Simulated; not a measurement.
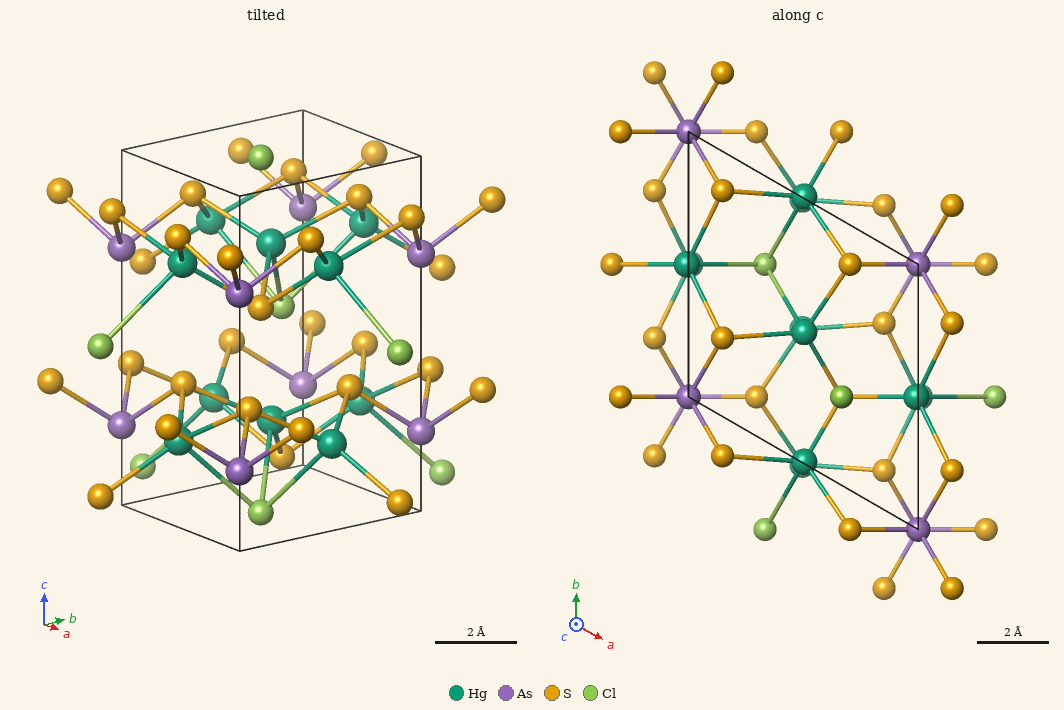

This ball-and-stick model is shown slightly off an axis and along the c axis. The conventional unit cell is outlined; an atom on or near a face, edge or corner is repeated at each equivalent position. Some neighbours outside the box are added.

Hg3AsS4Cl, space group P6_3mc (No. 186), a = 7.485 Å, b = 7.485 Å, c = 8.936 Å, α = 90.00°, β = 90.00°, γ = 120.00°. Its origin is a structure listed in the Materials Project. Earlier steps of the study, as a rule a relaxation of our own, may have changed the cell and positions, so they can lie some per cent off the listed ones. An electronic-structure calculation with the program was run on it.

This one geometry was computed with an electronic-structure code (DFT, plane waves, PAW) at five levels of theory: PBE with spin-orbit coupling, PBE, PBE0, HSE06 and r2SCAN.

Q: Which level gives the highest pressure at this volume, and what does that say about its equilibrium volume?

A: Highest: PBE with spin-orbit coupling (2.4 GPa) and PBE (2.8 GPa), which points to the largest equilibrium volume. Lowest, with the smallest volume: PBE0 (0.7 GPa), HSE06 (0.9 GPa) and r2SCAN (1.0 GPa). Levels within 0.5 GPa of each other can't be told apart.

Q: How does the band gap change with the level of theory?

A: PBE: a gap of 1.40 eV, indirect; PBE with spin-orbit coupling: a gap of 1.40 eV, indirect; r2SCAN: a gap of 1.69 eV, indirect; HSE06: a gap of 2.26 eV, indirect; PBE0: a gap of 2.92 eV, indirect.

Q: Collect the results in a table.

A:
| level | cutoff (eV) | k-mesh of the run's cell | gap (eV) | pressure (GPa) |
| --- | --- | --- | --- | --- |
| PBE with spin-orbit coupling | 420 | 6×6×4 | 1.40 | 2.4 |
| PBE | 420 | 6×6×4 | 1.40 | 2.8 |
| PBE0 | 420 | 3×3×2 | 2.92 | 0.7 |
| HSE06 | 420 | 3×3×2 | 2.26 | 0.9 |
| r2SCAN | 500 | 6×6×4 | 1.69 | 1.0 |

Gaps are taken on the k-mesh, the band path or extra points of each run.

Cost: 5 timed runs behind this (inputs of 18 atoms) took 10 to 84 s of wall time each (median 21 s), on one NVIDIA H100 GPU, with 4 threads of AMD EPYC 7R13 (Zen 3). Of these: r2SCAN single point, 10 s; PBE band structure, 13 s; PBE0 single point, 75 s; HSE06 single point, 84 s. Each time covers all that its run computed. The hosts were shared, and the program was a development build.
